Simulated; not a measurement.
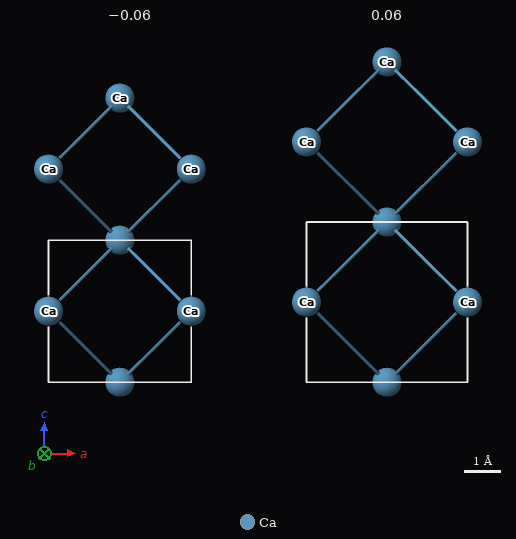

Crystalline Ca (set up in I4/mmm), under equal strain along all axes (cell held, atoms fixed by symmetry), with energies (extrapolated to zero smearing) counted from the relaxed crystal, which is the row at zero. The picture shows the first and the last member. The picture is a ball-and-stick view of the cell of the calculation, repeated 1 × 1 × 2 with one cell outlined, seen along the b axis.

Computed with an electronic-structure code: DFT PBEsol, scalar-relativistic, plane waves, PAW. Set-up: plane-wave cutoff 420 eV; k-point mesh 10 × 10 × 10; occupations gaussian; smearing width 0.1 eV; no spin polarisation.

```tsv
strain	energy (meV/atom)	a (Å)	c (Å)
−0.06	77.16	4.068	4.048
−0.04	32.14	4.154	4.134
−0.02	7.77	4.241	4.220
0.0	0.00	4.328	4.306
0.02	?	?	?
0.04	26.63	4.501	4.478
0.06	59.26	4.587	4.564
```

Estimate the missing row from the others, and compare with the calculation.

A parabola through three neighbouring rows (0.0, 0.04, 0.06) gives, with Lagrange weights, (0.3333)(0.00) + (1.0000)(26.63) + (−0.3333)(59.26) = 6.88 meV/atom. The calculation gives 6.51 meV/atom (a = 4.414 Å, c = 4.392 Å). The estimate is 0.37 meV/atom too high. From the first member to the last: Ca–Ca 3.517 → 3.966 Å.

The whole series:

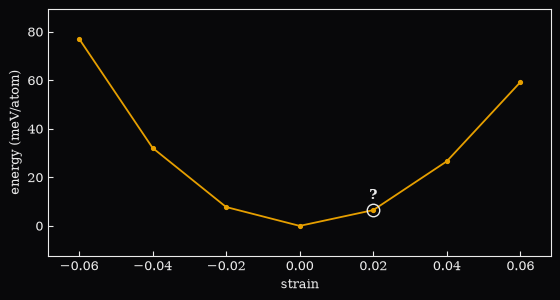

Time and hardware: 7 of the runs behind this (PBEsol single point; inputs of 2 atoms) took 2.8 to 6.6 s of wall time each (median 3.5 s), on one thread (processor not recorded). The program was a development build.
